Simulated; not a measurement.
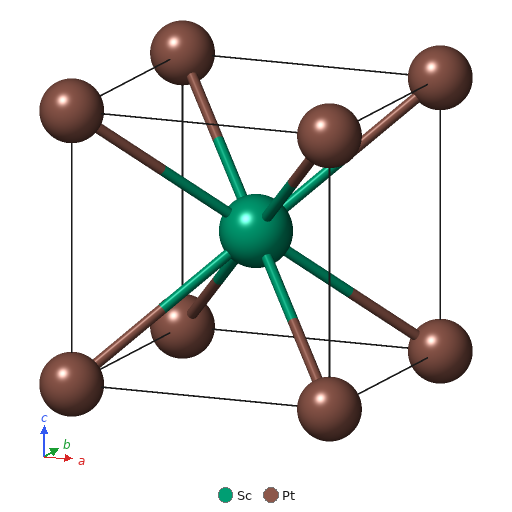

System: ScPt, space group Pm-3m (No. 221). The picture shows the cell.

Structure:
```yaml
crystal:
  lattice:
    - [3.27000, 0.00000, 0.00000]
    - [0.00000, 3.27000, 0.00000]
    - [0.00000, 0.00000, 3.27000]
  atoms:
    - { symbol: Sc, position: [0.50000, 0.50000, 0.50000] }
    - { symbol: Pt, position: [0.00000, 0.00000, 0.00000] }
```

How it was computed, with an electronic-structure code: all atoms of one element of a crystal moved along a line, all else fixed, by plane-wave density functional theory with PAW datasets, free energies less that of the undisturbed cell; scalar-relativistic. Level: r2SCAN, no spin polarisation.

| setting | value |
| --- | --- |
| wave cutoff | 500 eV |
| k mesh | 14×14×14 |
| occupations | Gaussian |
| smearing width | 0.15 eV |
| k shift | (0, 0, 0) (mesh steps) |
| start | as given |
| moved element | Sc |
| direction | (−1, 0, 0) (Cartesian unit vector) |

The points at displacement −0.15, −0.05, 0.1 and 0.2 follow from computed ones by symmetry.

Predict the energy change and force along the direction (sum over moved atoms) against displacement. The displacement takes the values −0.200, −0.150, −0.100, −0.050, 0.000, 0.025, 0.050, 0.075, 0.100, 0.125, 0.150, 0.175, 0.200 Å.

The energy rises on both sides of the starting structure, which is therefore the lowest of these points. The energy change is 0.0764 eV/cell at displacement −0.200 Å and 0.0764 eV/cell at 0.200 Å; the lowest computed point is at displacement 0.000 Å (0.0000 eV/cell), in a single well. The force along the direction (sum over moved atoms) falls from 0.78 eV/Å at displacement −0.200 Å to −0.78 eV/Å at 0.200 Å, and changes sign near 0.000 Å. The harmonic force constant k (E = k x²/2 near the start) is 3.71 eV/Å².

```json
{"displacement (Å)": "-0.200", "energy change (eV/cell)": "0.0764", "force along the direction (sum over moved atoms) (eV/Å)": "0.78"}
{"displacement (Å)": "-0.150", "energy change (eV/cell)": "0.0424", "force along the direction (sum over moved atoms) (eV/Å)": "0.57"}
{"displacement (Å)": "-0.100", "energy change (eV/cell)": "0.0187", "force along the direction (sum over moved atoms) (eV/Å)": "0.38"}
{"displacement (Å)": "-0.050", "energy change (eV/cell)": "0.0046", "force along the direction (sum over moved atoms) (eV/Å)": "0.19"}
{"displacement (Å)": "0.000", "energy change (eV/cell)": "0.0000", "force along the direction (sum over moved atoms) (eV/Å)": "0.00"}
{"displacement (Å)": "0.025", "energy change (eV/cell)": "0.0012", "force along the direction (sum over moved atoms) (eV/Å)": "-0.09"}
{"displacement (Å)": "0.050", "energy change (eV/cell)": "0.0046", "force along the direction (sum over moved atoms) (eV/Å)": "-0.19"}
{"displacement (Å)": "0.075", "energy change (eV/cell)": "0.0105", "force along the direction (sum over moved atoms) (eV/Å)": "-0.28"}
{"displacement (Å)": "0.100", "energy change (eV/cell)": "0.0187", "force along the direction (sum over moved atoms) (eV/Å)": "-0.38"}
{"displacement (Å)": "0.125", "energy change (eV/cell)": "0.0293", "force along the direction (sum over moved atoms) (eV/Å)": "-0.47"}
{"displacement (Å)": "0.150", "energy change (eV/cell)": "0.0424", "force along the direction (sum over moved atoms) (eV/Å)": "-0.57"}
{"displacement (Å)": "0.175", "energy change (eV/cell)": "0.0581", "force along the direction (sum over moved atoms) (eV/Å)": "-0.68"}
{"displacement (Å)": "0.200", "energy change (eV/cell)": "0.0764", "force along the direction (sum over moved atoms) (eV/Å)": "-0.78"}
```

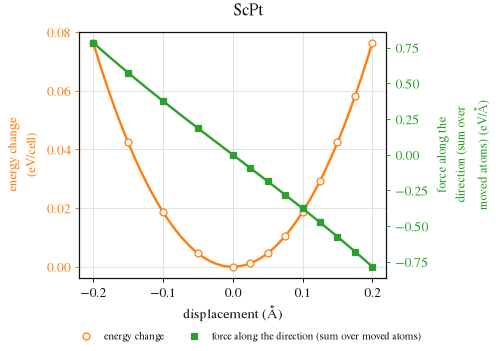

Keep in mind: reference crystal is not relaxed.

Time and hardware: 9 of the runs behind this (r2SCAN single point; inputs of 2 atoms) took 14 to 38 s of wall time each (median 32 s), on one thread of Arm Neoverse V1. Launch command: `dft run input.yaml --threads 1 --pin off --max-ram 2560MiB --backend cpu --events-out ev --progress --plain --runs-dir out`. The hosts were shared, and the program was a development build.
